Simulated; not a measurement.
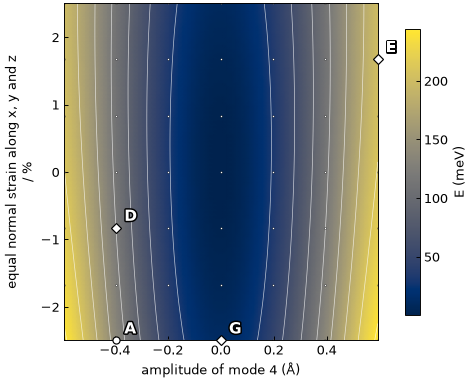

Na (I4/mmm, No. 139; 2 atoms in the cell). The energy is mapped over a normal mode and a strain (zone-centre modes of the 2-atom cell of this scan, which folds in the wave vector (1/2, 1/2, 1/2) of the primitive cell) (x along [1 0 0], y along [0 1 0], z along [0 0 1] of the conventional cell). First axis: amplitude of mode 4 (100 cm⁻¹), largest displacement in the unstrained cell. Second axis: equal normal strain along x, y and z. Nothing is relaxed (the pattern is fixed in fractional coordinates). The grid has 7 × 7 points; 28 points were computed and 21 follow by symmetry. Points are written as (first, second). All energies are given in meV per cell relative to the lowest grid point. The calculation used DFT LDA, scalar-relativistic, plane waves, PAW. Settings: cutoff 520 eV, k-mesh 12×12×10 in the order of the run's cell vectors, gaussian smearing 0.15 eV, no spin polarisation.

Drawn: a smooth colour map with a few white contour lines, dots at the grid points, lettered points. Between grid points the surface is interpolated.

Question: Is A the lowest point of the computed grid?

Answer: No. A lies 138 meV above the lowest grid point, which is at (0.000 Å, 0.00 %).

Question: Rank the lettered points by energy, lowest first.

Answer: G (12 meV), D (120 meV), A (138 meV), E (201 meV).

Cost: the run behind this (2 atoms in its input) took 12 min of wall time on one thread of Arm Neoverse N1. Launch command: `dft run input.yaml --threads 1 --pin off --max-ram 2048MiB --backend cpu --events-out ev --progress --plain --runs-dir out`. The host was shared, and the program was a development build.
